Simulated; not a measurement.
## What a change does: single-point calculation on CuO

System: CuO (Cc, 4 atoms in the cell).
Method of run 1: Kohn-Sham DFT of a periodic cell, r2SCAN, built-in PAW, no spin polarisation.

The structure derives from an entry of the Crystallography Open Database. Text and figures count atoms from 1; the logs count them from 0 in places.

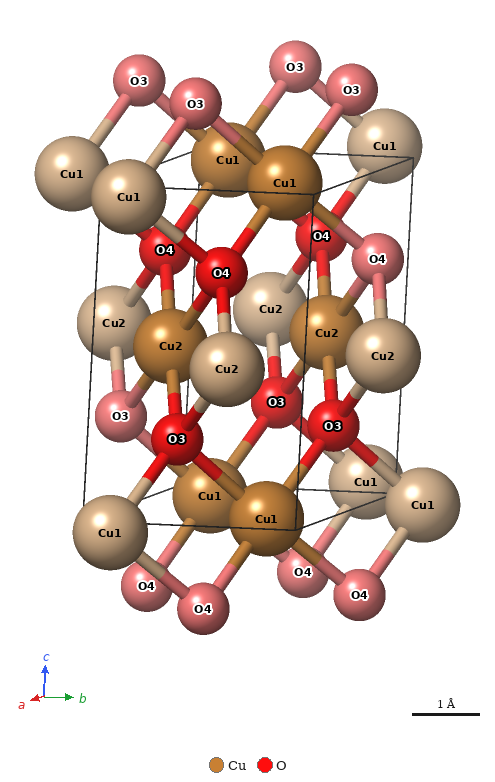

**Figure 1.** The structure (ball-and-stick view of the cell 2 times as large as that of the calculation, set on its symmetry axes, seen slightly off an axis; neighbours outside the cell are drawn fainter; atoms are numbered from 1 in the order of the input). Near neighbours in the crystal (not all of them lie inside the picture): Cu has 4 O at 1.87 to 1.98 Å; O has 4 Cu at 1.87 to 1.98 Å.

### The input, run 1
```yaml
crystal:
  lattice:
    - [2.2967863347, -1.6784226623, 0.0]
    - [2.2967863347, 1.6784226623, 0.0]
    - [-0.8429827377, 0.0, 4.9561566325]
  atoms:
    - { symbol: Cu, position: [0.0032, 0.4968, 0.0] }
    - { symbol: Cu, position: [0.4968, 0.0032, 0.5] }
    - { symbol: O, position: [0.5714, 0.4056, 0.2537] }
    - { symbol: O, position: [0.4056, 0.5714, 0.7537] }
hamiltonian:
  xc: r2scan
  pseudopotentials: { kind: paw }
kpoints:
  mp_grid: { grid: [10, 10, 5] }
scf:
  occupations: { method: fermi_dirac, width: 0.05 }
output:
  forces: true
  stress: true
  eigenvalues: true
```

Command:
```bash
dft run input.yaml --threads 2 --pin off --max-ram 5632MiB --backend cpu --events-out ev --progress --plain --runs-dir out
```

Hardware: 2 threads of Arm Neoverse V1, 24 GiB of memory available, shared host.

### Output, shortened to warnings, some set-up lines, iterations and results (run 1)
```
Basis set: ecut = 500 eV, 959 PW (Γ), exchange–correlation on 96×96×160 points (64 copies of the dense FFT grid, shifted against one another)
Symmetry: 2 space group operations
k-points: 141 of 500 (time reversal used)
Initial density: superposition of atomic densities (neutral atoms: chi_scale 0, normalization atom), corrected by the library's trained network
[...]
SCF iter   1: F=—  HF=-14397.050591 eV  |F-HF|=—  |Δ(HF+E_count)|=         —  Δρ=2.53e-2  dr2=1.24e-1  dr2_τ=9.61e-2  ethr=1.77e-3  ⟨swp⟩=5.7  Hψ=14620  notcnv=0
SCF iter   2: F=—  HF=-14397.070749 eV  |F-HF|=—  |Δ(HF+E_count)|=   2.02e-2  Δρ=9.07e-3  dr2=2.64e-2  dr2_τ=2.30e-3  ethr=2.49e-4  ⟨swp⟩=2.5  Hψ=8505  notcnv=0
SCF iter   3: F=—  HF=-14397.063559 eV  |F-HF|=—  |Δ(HF+E_count)|=   7.19e-3  Δρ=8.24e-3  dr2=1.48e-2  dr2_τ=7.53e-4  ethr=5.28e-5  ⟨swp⟩=2.4  Hψ=7694  notcnv=0
SCF iter   4: F=—  HF=-14397.061624 eV  |F-HF|=—  |Δ(HF+E_count)|=   1.94e-3  Δρ=3.57e-3  dr2=3.34e-3  dr2_τ=1.06e-4  ethr=2.97e-5  ⟨swp⟩=1.0  Hψ=4238  notcnv=0
SCF iter   5: F=—  HF=-14397.061026 eV  |F-HF|=—  |Δ(HF+E_count)|=   5.97e-4  Δρ=8.12e-4  dr2=2.52e-4  dr2_τ=1.30e-5  ethr=6.69e-6  ⟨swp⟩=2.8  Hψ=6745  notcnv=0
SCF iter   6: F=—  HF=-14397.061056 eV  |F-HF|=—  |Δ(HF+E_count)|=   2.94e-5  Δρ=2.22e-4  dr2=2.49e-5  dr2_τ=6.65e-7  ethr=5.04e-7  ⟨swp⟩=2.7  Hψ=6804  notcnv=0
SCF iter   7: F=—  HF=-14397.061056 eV  |F-HF|=—  |Δ(HF+E_count)|=   2.59e-7  Δρ=9.53e-5  dr2=2.42e-6  dr2_τ=1.27e-7  ethr=4.98e-8  ⟨swp⟩=2.0  Hψ=6217  notcnv=0
SCF iter   8: F=—  HF=-14397.061056 eV  |F-HF|=—  |Δ(HF+E_count)|=   1.50e-7  Δρ=2.35e-5  dr2=2.07e-7  dr2_τ=5.99e-9  ethr=4.84e-9  ⟨swp⟩=1.0  Hψ=4249  notcnv=0
SCF iter   9: F=-14397.061056 eV  HF=-14397.061056 eV  |F-HF|=5.06e-10  |Δ(HF+E_count)|=   1.52e-8  Δρ=6.46e-6  dr2=9.44e-9  dr2_τ=5.28e-10  ethr=2.00e-10  ⟨swp⟩=4.0  …
SCF 1 converged in 9 iterations: F = -14397.061056 eV  dr2 = 9.44e-9
SCF converged after 9 iterations
Free energy (F): -14397.061056 eV
Harris-Foulkes:  -14397.061056 eV  (|F-HF|=5.06e-10)
Internal energy: -14397.043486 eV  (E = F + TS)
E sigma→0 (E₀):  -14397.052271 eV
Entropy (-TS):   -0.017570 eV (-4.393 meV/atom)
Fermi energy:    13.297354 eV
--- Per-component energies (eV) ---
  E_band       = -871.247638
  E_kinetic    = 948.178965
  E_local      = -9467.477588  (includes V_loc(G=0)·N_el)
  E_nonlocal   = 889.158929
  E_hartree    = 4118.026633
  E_xc         = -313.113423
  E_vxc        = -457.487149  (∫ρ·V_xc dr)
  E_paw        = -3673.509045  (= ΣΔE_a)
  E_vpaw       = -1050.060255  (= ΣTr[D̂ρ^β])
  E_aug_tail   = 0.002379  (compensation charges beyond the density's cutoff)
  E_vtau       = 30.377486  (kinetic-family band-sum trace: ∫τ·v_τ [+ j·A + Jᵃ·Aᵃ] dr)
  E_ewald      = -6897.644238
  E_core_change = -0.666098  (= ΣΔE_core)
  E_smearing   = -0.017570  (= −TS)
  E_closure    = -0.000000  (closes the sum)
  Σ components = -14397.061056   (vs F -14397.061056, Δ=0.00e0)
--- Forces (eV/Å), atoms counted from 1 ---
  atom   1  Cu    -0.76250559     0.44450780     0.30937754
  atom   2  Cu    -0.76250559    -0.44450780     0.30937754
  atom   3  O      0.76250206     0.12394725    -0.30936995
  atom   4  O      0.76250206    -0.12394725    -0.30936995
  max |Σ_I F_I| component: 1.52e-5 eV/Å
--- Stress (GPa, compression-positive) ---
       11.649222      -0.000000      -3.047498
       -0.000000      10.220597       0.000000
       -3.047498       0.000000      12.755574
  P = ⅓ Tr σ = 11.5418 GPa (115.418 kbar)
```

The input of run 2 differs as follows (lines with − go, lines with + come):
```diff
-    - [2.2967863347, -1.6784226623, 0.0]
-    - [2.2967863347, 1.6784226623, 0.0]
-    - [-0.8429827377, 0.0, 4.9561566325]
+    - [2.3601776944, -1.7247471694, 0.0]
+    - [2.3601776944, 1.7247471694, 0.0]
+    - [-0.8662490821, 0.0, 5.0929466782]
```

What does this change do to the results?

With the same functional and potentials, run 2 lies 14.2 meV per atom lower. The pressure goes from 11.54 to −4.72 GPa. The largest force goes from 0.935 to 0.721 eV/Å. The volume per atom goes from 9.55 to 10.37 Å³. The cell is scaled evenly with the atoms at fixed fractional positions, so −ΔP/Δ ln V estimates the bulk modulus midway between the two volumes: about 200 GPa. The number of SCF iterations is the same. The plane waves at Γ go from 959 to 1071.

### Output, shortened to warnings, some set-up lines, iterations and results (run 2)
```
Basis set: ecut = 500 eV, 1071 PW (Γ), exchange–correlation on 96×96×160 points (64 copies of the dense FFT grid, shifted against one another)
Symmetry: 2 space group operations
k-points: 141 of 500 (time reversal used)
Initial density: superposition of atomic densities (neutral atoms: chi_scale 0, normalization atom), corrected by the library's trained network
[...]
SCF iter   1: F=—  HF=-14397.114041 eV  |F-HF|=—  |Δ(HF+E_count)|=         —  Δρ=2.44e-2  dr2=1.26e-1  dr2_τ=7.85e-2  ethr=1.77e-3  ⟨swp⟩=5.7  Hψ=14640  notcnv=0
SCF iter   2: F=—  HF=-14397.128194 eV  |F-HF|=—  |Δ(HF+E_count)|=   1.42e-2  Δρ=9.21e-3  dr2=2.94e-2  dr2_τ=2.20e-3  ethr=2.52e-4  ⟨swp⟩=2.3  Hψ=8271  notcnv=0
SCF iter   3: F=—  HF=-14397.120444 eV  |F-HF|=—  |Δ(HF+E_count)|=   7.75e-3  Δρ=7.98e-3  dr2=1.50e-2  dr2_τ=8.48e-4  ethr=5.89e-5  ⟨swp⟩=2.2  Hψ=7115  notcnv=0
SCF iter   4: F=—  HF=-14397.118656 eV  |F-HF|=—  |Δ(HF+E_count)|=   1.79e-3  Δρ=3.60e-3  dr2=3.77e-3  dr2_τ=1.16e-4  ethr=3.00e-5  ⟨swp⟩=1.0  Hψ=4238  notcnv=0
SCF iter   5: F=—  HF=-14397.117938 eV  |F-HF|=—  |Δ(HF+E_count)|=   7.18e-4  Δρ=8.49e-4  dr2=3.29e-4  dr2_τ=1.31e-5  ethr=7.55e-6  ⟨swp⟩=2.8  Hψ=6704  notcnv=0
SCF iter   6: F=—  HF=-14397.117968 eV  |F-HF|=—  |Δ(HF+E_count)|=   3.05e-5  Δρ=2.38e-4  dr2=2.90e-5  dr2_τ=7.94e-7  ethr=6.58e-7  ⟨swp⟩=2.5  Hψ=6714  notcnv=0
SCF iter   7: F=—  HF=-14397.117964 eV  |F-HF|=—  |Δ(HF+E_count)|=   4.98e-6  Δρ=1.04e-4  dr2=3.24e-6  dr2_τ=1.36e-7  ethr=5.80e-8  ⟨swp⟩=2.2  Hψ=6308  notcnv=0
SCF iter   8: F=—  HF=-14397.117964 eV  |F-HF|=—  |Δ(HF+E_count)|=   2.74e-7  Δρ=2.46e-5  dr2=2.68e-7  dr2_τ=6.83e-9  ethr=6.49e-9  ⟨swp⟩=1.0  Hψ=4230  notcnv=0
SCF iter   9: F=-14397.117964 eV  HF=-14397.117964 eV  |F-HF|=1.03e-9  |Δ(HF+E_count)|=   1.71e-8  Δρ=6.89e-6  dr2=1.22e-8  dr2_τ=6.88e-10  ethr=2.00e-10  ⟨swp⟩=4.0  Hψ=14241 …
SCF 1 converged in 9 iterations: F = -14397.117964 eV  dr2 = 1.22e-8
SCF converged after 9 iterations
Free energy (F): -14397.117964 eV
Harris-Foulkes:  -14397.117964 eV  (|F-HF|=1.03e-9)
Internal energy: -14397.099304 eV  (E = F + TS)
E sigma→0 (E₀):  -14397.108634 eV
Entropy (-TS):   -0.018660 eV (-4.665 meV/atom)
Fermi energy:    11.603402 eV
--- Per-component energies (eV) ---
  E_band       = -936.506833
  E_kinetic    = 942.831348
  E_local      = -9769.637022  (includes V_loc(G=0)·N_el)
  E_nonlocal   = 889.497583
  E_hartree    = 4238.731001
  E_xc         = -310.972599
  E_vxc        = -454.479252  (∫ρ·V_xc dr)
  E_paw        = -3674.503492  (= ΣΔE_a)
  E_vpaw       = -1052.507453  (= ΣTr[D̂ρ^β])
  E_aug_tail   = 0.002295  (compensation charges beyond the density's cutoff)
  E_vtau       = 30.317186  (kinetic-family band-sum trace: ∫τ·v_τ [+ j·A + Jᵃ·Aᵃ] dr)
  E_ewald      = -6712.382320
  E_core_change = -0.666098  (= ΣΔE_core)
  E_smearing   = -0.018660  (= −TS)
  E_closure    = 0.000000  (closes the sum)
  Σ components = -14397.117964   (vs F -14397.117964, Δ=0.00e0)
--- Forces (eV/Å), atoms counted from 1 ---
  atom   1  Cu    -0.56556612     0.29738211     0.22002181
  atom   2  Cu    -0.56556612    -0.29738211     0.22002181
  atom   3  O      0.56555942     0.38988769    -0.22001199
  atom   4  O      0.56555942    -0.38988769    -0.22001199
  max |Σ_I F_I| component: 1.96e-5 eV/Å
--- Stress (GPa, compression-positive) ---
       -5.311094       0.000000      -0.642898
        0.000000      -2.375916       0.000000
       -0.642898       0.000000      -6.458617
  P = ⅓ Tr σ = -4.7152 GPa (-47.152 kbar)
```

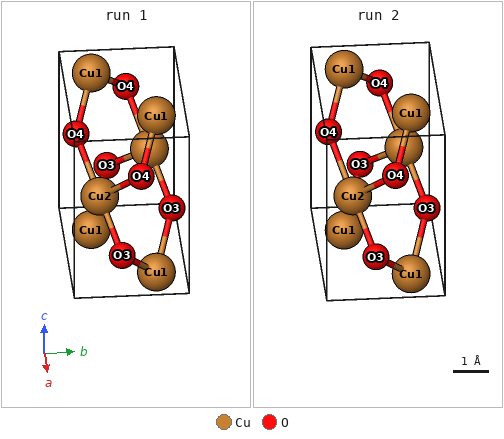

**Figure 2.** The two input geometries at one scale (ball-and-stick view of the cell 2 times as large as that of the calculation, set on its symmetry axes, seen at an oblique angle). The atoms keep their places relative to the cell (all moves are under 0.005 Å). The drawn cell changes as follows: a 4.594 → 4.720 Å (+2.8 %), b 3.357 → 3.449 Å (+2.8 %), c 5.027 → 5.166 Å (+2.8 %); the volume changes by +8.5 %. Among the contacts that change: Cu1–O3 1.977 → 2.032 Å, Cu1–O4 1.937 → 1.990 Å.

### The two runs side by side

| quantity | run 1 | run 2 |
| --- | --- | --- |
| outcome | converged | converged |
| free energy per atom (eV) | −3599.2653 | −3599.2795 |
| energy per atom, smearing taken to zero (eV) | −3599.2631 | −3599.2772 |
| gap on the mesh (eV) | 0.00 | 0.00 |
| pressure (GPa) | 11.54 | −4.72 |
| volume per atom (Å³) | 9.55 | 10.37 |
| largest force (eV/Å) | 0.935 | 0.721 |
| SCF iterations | 9 | 9 |
| irreducible k-points | 141 | 141 |
| plane waves at Γ | 959 | 1071 |
| wall time (shared host) | 16 s | 20 s |

For both runs: The run has no spin polarisation, so a magnetic state may lie lower. For run 1: The cell is under a pressure of 11.5 GPa at this level, so it is not at its volume of zero pressure.
